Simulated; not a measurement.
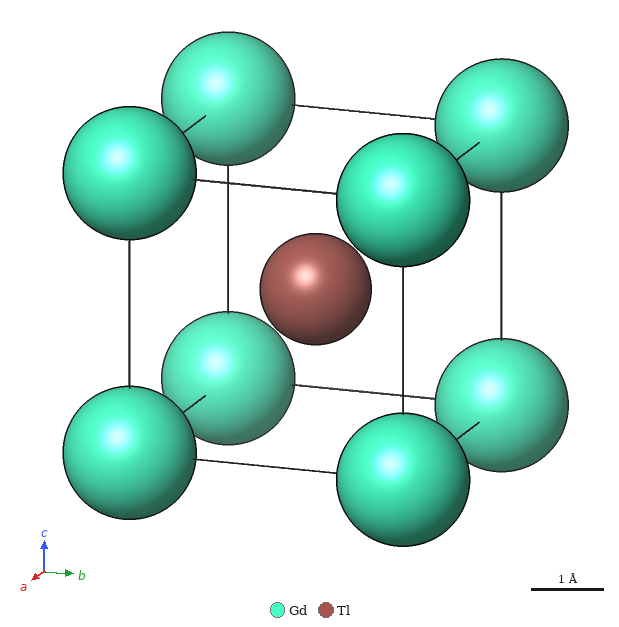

Drawn in the spheres-only manner and seen slightly off an axis. The lines enclose the conventional unit cell; boundary atoms appear with their images.

Count the atoms and give the formula.

Answer. GdTl. The cell holds 1 Gd, 1 Tl, counting shared atoms by their share.

Identify the Bravais lattice.

Answer. Primitive cubic.

Space group?

Answer. Pm-3m (No. 221), with Gd on 1a and Tl on 1b.

To which structure type does it belong?

Answer. Caesium chloride (CsCl, B2) type.

The structure was taken from a structure listed in the Materials Project. The cell was then strained or its atoms displaced on purpose. A calculation with the program used it as input.

Cost: the run behind this (2 atoms in its input) needed 2.8 s on one thread of Arm Neoverse V2, with a peak memory of 0.35 GiB. The host was shared with other jobs. The program was a development build.
